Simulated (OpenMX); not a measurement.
## SiC: 7 runs along one coordinate

System: SiC (P6₃mc, 4 atoms in the cell).
Method: Kohn-Sham DFT of a periodic cell, PBE, OpenMX 2013 PBE set, no spin polarisation (OpenMX 3.8.5).

The 7 runs differ only in the geometry, by an even scaling of the cell at fixed fractional positions. The structure derives from an entry of the Crystallography Open Database.

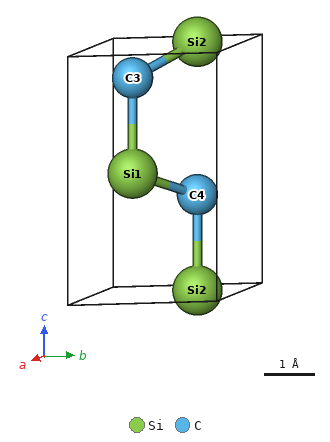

Figure 1. The structure of run 4 (ball-and-stick view of the cell of the calculation, seen slightly off an axis; atoms are numbered from 1 in the order of the input). An atom can appear more than once, as a periodic image.

## Input of run 4
```
System.CurrrentDirectory             ./
System.Name                          SiC
DATA.PATH                            ./DFT_DATA13
level.of.stdout                      1
level.of.fileout                     1
Species.Number                       2
<Definition.of.Atomic.Species
  Si  Si7.0-s2p1d1           Si_PBE13
  C   C6.0-s2p2              C_PBE13
Definition.of.Atomic.Species>

Atoms.Number                         4
Atoms.SpeciesAndCoordinates.Unit     FRAC
<Atoms.SpeciesAndCoordinates
    1  Si    0.6666666667    0.3333333333    0.5000000000   2.000  2.000
    2  Si    0.3333333333    0.6666666667    0.0000000000   2.000  2.000
    3  C     0.6666666667    0.3333333333    0.8850000000   2.000  2.000
    4  C     0.3333333333    0.6666666667    0.3850000000   2.000  2.000
Atoms.SpeciesAndCoordinates>

Atoms.UnitVectors.Unit               Ang
<Atoms.UnitVectors
     3.0760000000    0.0000000000    0.0000000000
    -1.5380000000    2.6638941420    0.0000000000
     0.0000000000    0.0000000000    5.0480000000
Atoms.UnitVectors>

scf.XcType                           GGA-PBE
scf.SpinPolarization                 off
scf.ElectronicTemperature            580.226
scf.energycutoff                     300.0
scf.maxIter                          100
scf.EigenvalueSolver                 band
scf.Kgrid                            11 11 5
scf.Mixing.Type                      rmm-diisk
scf.Init.Mixing.Weight               0.05
scf.Min.Mixing.Weight                0.001
scf.Max.Mixing.Weight                0.3
scf.Mixing.History                   25
scf.Mixing.StartPulay                8
scf.criterion                        1.0e-8
scf.stress.tensor                    on
MD.Type                              nomd
Band.dispersion                      on
Band.Nkpath                          9
<Band.kpath
   17   0.000000  0.000000  0.000000    0.500000  0.000000  0.000000  G M
   10   0.500000  0.000000  0.000000    0.333333  0.333333  0.000000  M K
   20   0.333333  0.333333  0.000000    0.000000  0.000000  0.000000  K G
    9   0.000000  0.000000  0.000000    0.000000  0.000000  0.500000  G A
   17   0.000000  0.000000  0.500000    0.500000  0.000000  0.500000  A L
   10   0.500000  0.000000  0.500000    0.333333  0.333333  0.500000  L H
   20   0.333333  0.333333  0.500000    0.000000  0.000000  0.500000  H A
    9   0.500000  0.000000  0.500000    0.500000  0.000000  0.000000  L M
    9   0.333333  0.333333  0.000000    0.333333  0.333333  0.500000  K H
Band.kpath>
```

Command:
```bash
openmx SiC.dat -nt 1 > SiC.std
```

Run 3 has the same physical settings and fractional positions; its lattice vectors (Å) are:
```
   3.055355    0.000000    0.000000
  -1.527678    2.646015    0.000000
   0.000000    0.000000    5.014120
```

## Results, with one run withheld

```tsv
run	volume per atom (Å³)	free energy per atom, from the lowest run given (meV)	gap on the mesh (eV)
1	9.721	53.42	2.76
2	9.927	29.90	2.81
3	10.134	?	?
4	10.341	3.80	2.90
5	10.548	0.00	2.94
6	10.755	1.63	2.95
7	10.961	8.19	2.91
```

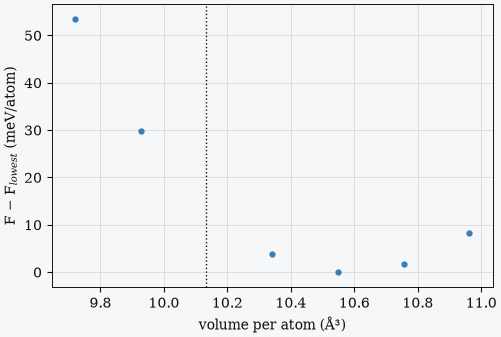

Figure 2. Free energy per atom of the runs given; the dotted line marks run 3.

What should run 3 give?

A cubic polynomial in V^(−2/3) (the Birch–Murnaghan form), fitted to the 6 runs given, misses them by at most 0.02 meV per atom. With x = V^(−2/3) − 0.21042 Å⁻², it reads F = 3.1893 + 2185.8 x + 3.6408e+05 x² − 60840 x³ (meV per atom). At run 3 it gives 13.55 meV per atom, and the run itself gives 13.57. The fit has its minimum at 10.586 Å³ per atom, where V d²F/dV² gives 211 GPa. Cell shape and fractional positions are held, so this is the stiffness under even scaling; the relaxed bulk modulus wasn't computed. The gap on the mesh lies between 2.76 eV (run 1) and 2.95 eV (run 6); run 3 has 2.85 eV. These are gaps of this functional on this mesh, which can miss the band edges; they aren't the measured gap.

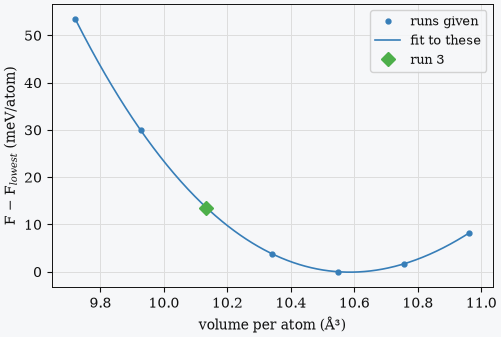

Figure 3. The fit and the withheld run.

## Some lines of the output (run 3)
```
[...]
  Cell_Volume =    273.555356537852 (Bohr^3)
        Total energy (Hartree) at MD = 1
   kloop=0
   kloop=1
   kloop=302
```

Notes: With a small basis of atomic orbitals these values can differ much from converged plane-wave results.

Wall time of the runs with 4 atoms in the input: PBE single point (6 runs), 1.9 to 2.2 min each; PBE band structure, 2.3 min. They ran on one thread of Intel Xeon Platinum 8375C (Ice Lake). Each time covers all that its run computed. The hosts were shared with other jobs, which can slow a run.
